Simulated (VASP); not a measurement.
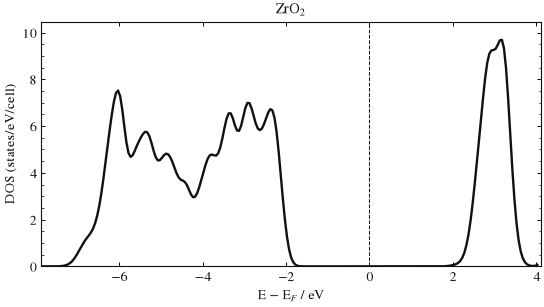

Density of states. Energies are counted from the Fermi level, put mid-gap where there is a gap. The curve is built from the levels of the k mesh with Gaussians 0.3 eV wide, which also blur the band edges.

System: ZrO₂, space group P4_2/nmc (No. 137), 6 atoms in the cell; a = 3.60 Å, b = 3.60 Å, c = 5.23 Å, α = 90.00°, β = 90.00°, γ = 90.00°.

Level of theory: DFT, PBE, plane waves, PAW, 8×8×6 k mesh, 520 eV cutoff; code VASP 6.6.1.

Question: Metal or insulator, going by the density of states?

Answer: There is a gap; over the k points computed it is 4.05 eV (indirect; the smallest direct gap is 4.16 eV).

Question: How wide is the upper valence band?

Answer: The upper group of valence states starts about 5.2 eV under the valence-band top (which lies at −2.0 eV on this axis), with a gap beneath it; it holds about 24 electrons a cell.

The PBE single point behind this (6 atoms in its input) needed 89 s (wall time) on one MPI rank of Intel Xeon Platinum 8488C. The command was `mpirun -np 1 vasp_std`. The host was shared with other jobs, which can slow a run.
